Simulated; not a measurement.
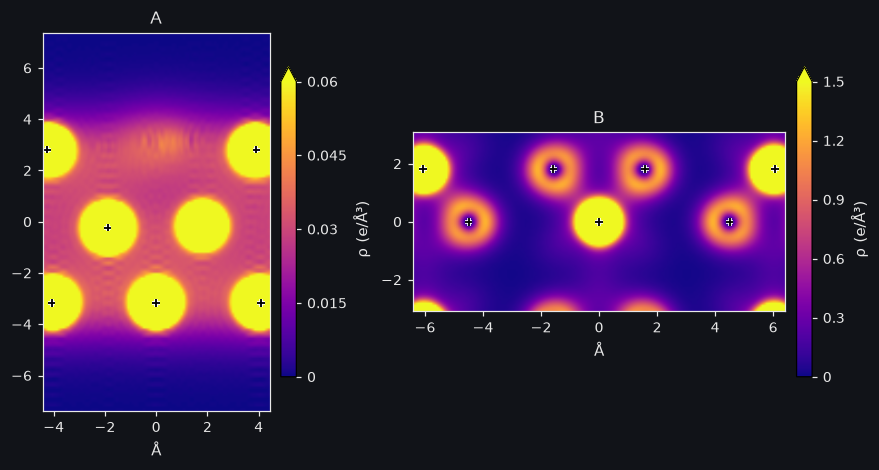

The valence charge density (pseudo) of 2 systems, each on a plane through atoms (crosses mark nuclei in the plane).

These are results of DFT PBE+D3(BJ), scalar-relativistic, plane waves, PAW, not measurements.

System 1: Na (slab), the (11̄0) plane of the calculation cell, a cut from vacuum to vacuum. 

System 2: WS2, the (110) plane of the conventional cell. Space group P6₃/mmc; a cell that goes back to a database of computed crystals (as listed there, or changed since), not necessarily the ambient phase.

```cif
data_structure
_symmetry_space_group_name_H-M 'P 1'
_symmetry_Int_Tables_number 1
_cell_length_a 3.1541
_cell_length_b 3.1541
_cell_length_c 12.1448
_cell_angle_alpha 90.000
_cell_angle_beta 90.000
_cell_angle_gamma 120.000
_cell_volume 104.63
loop_
_atom_site_label
_atom_site_type_symbol
_atom_site_fract_x
_atom_site_fract_y
_atom_site_fract_z
_atom_site_occupancy
W1 W 0.33333 0.66667 0.75000 1
W2 W 0.66667 0.33333 0.25000 1
S1 S 0.33333 0.66667 0.12034 1
S2 S 0.66667 0.33333 0.62034 1
S3 S 0.33333 0.66667 0.37966 1
S4 S 0.66667 0.33333 0.87966 1
```

Match each panel to its system.

Panel A is system 1, Na: the plane holds Na. Panel B is system 2, WS2: the plane holds W and S. W–S (2.41 Å): ρ is about 0.63 e/Å³ halfway.

Wall-clock times: PBE+D3(BJ) single point (12 atoms), 8.3 s on 4 threads of Arm Neoverse V1; PBE+D3(BJ) cell relaxation (6 atoms), 29 s on one thread of Arm Neoverse V2. Launch command of the longer: `dft run input.yaml --threads 1 --pin off --max-ram 2560MiB --backend cpu --events-out ev --progress --plain --runs-dir out`. This isn't a like-for-like benchmark. The hosts were shared, and the program was a development build.
